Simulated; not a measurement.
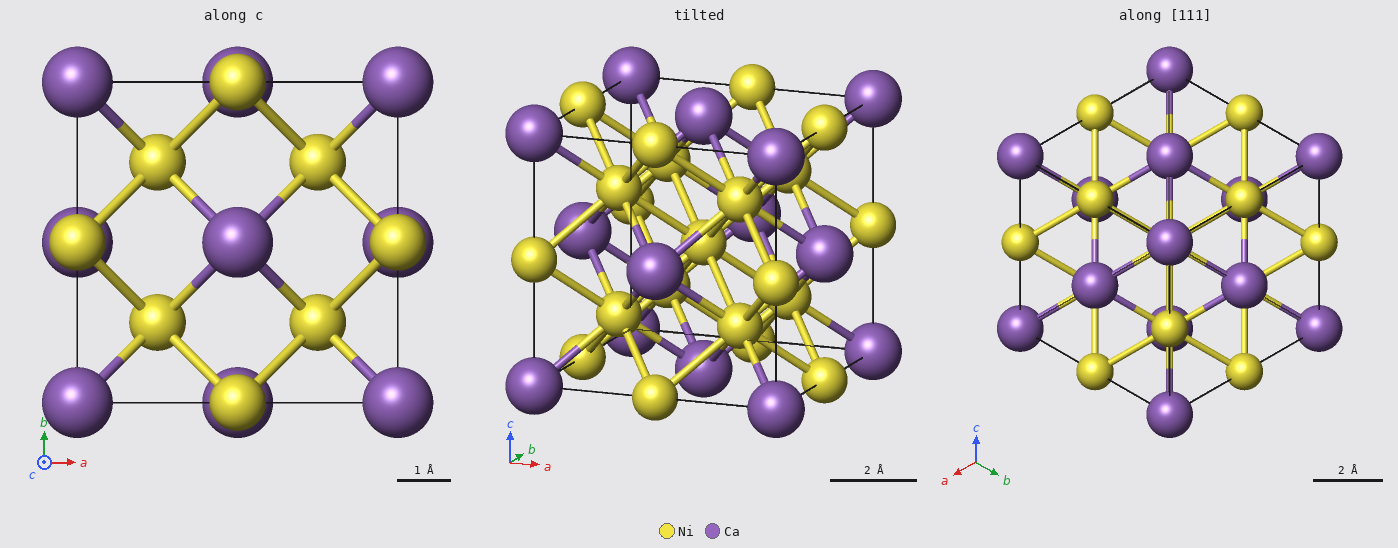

Ball-and-stick representation of a periodic structure, projected along the c axis, slightly off an axis and along [111]. The lines enclose the drawn cell (a repeat of the simulation cell); boundary atoms appear with their images. Cell: a = 6.131 Å, b = 6.131 Å, c = 6.121 Å, α = 90.00°, β = 90.00°, γ = 90.00°.

What is this?

Its composition is CaNi₃. Strictly the space group is I4/mmm (No. 139, within 0.01 Å). It is a distorted form of a face-centred cubic structure, space group Fm-3m (No. 225) within 0.25 Å: D0₃ (BiF₃ or Fe₃Al type). Atoms per cell: 16 (4 Ca, 12 Ni). The neighbours of Ca are eight Ni in a cubic arrangement at about 2.7 Å. The bonds build a three-dimensional framework.

It goes back to a structure listed in the Materials Project, with elements exchanged, so it need not be a known form of the compound. The geometry was optimised with the program, DFT PBE, scalar-relativistic, plane waves, PAW.

The PBE cell relaxation behind this (8 atoms in its input) took 4.2 min on one thread (processor not recorded). The program was a development build.
